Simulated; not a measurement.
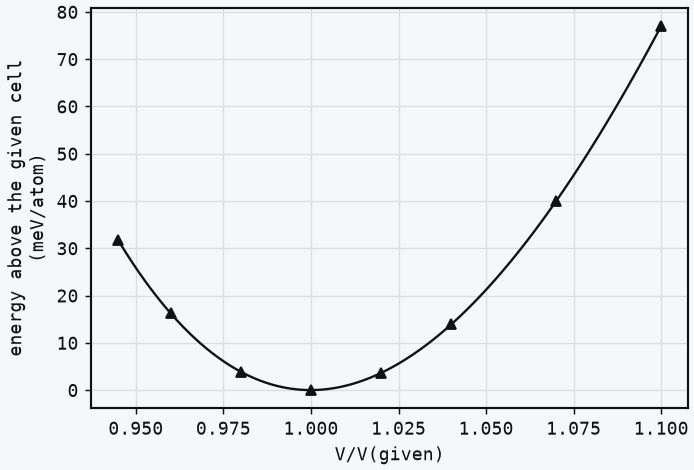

The figure shows the energy above the given cell against V/V(given).

Calculation: plane-wave density functional theory, PAW datasets, Gaussian smearing 0.05 eV: equation of state, the given cell scaled in volume with shape and atoms relaxed at each volume (as far as symmetry leaves them free); third-order Birch-Murnaghan fit. Level: PBE, no spin polarisation.

For which of these solids was it computed?
A. LaMg₃, Fm-3m (No. 225), 26.5 Å³/atom
B. LaNbO₄, I4_1/a (No. 88), 14.4 Å³/atom
C. YPt₃, Pm-3m (No. 221), 17.5 Å³/atom

C, YPt₃: energy above the given cell from 0.00 meV/atom to 77.04 meV/atom, V0 17.53 Å³/atom, B0 171 GPa. The others give: LaMg₃, energy above the given cell from 0.00 meV/atom to 26.01 meV/atom, V0 26.47 Å³/atom, B0 37.2 GPa; LaNbO₄, energy above the given cell from 0.00 meV/atom to 42.02 meV/atom, V0 14.43 Å³/atom, B0 108 GPa.

Cost: 24 of the runs behind this (inputs of 4 to 12 atoms) took 2.5 to 76 s of wall time each (median 3.8 s), on 2 to 4 threads of various Arm Neoverse and Intel Xeon processors. The hosts were shared with other jobs. The program was a development build.
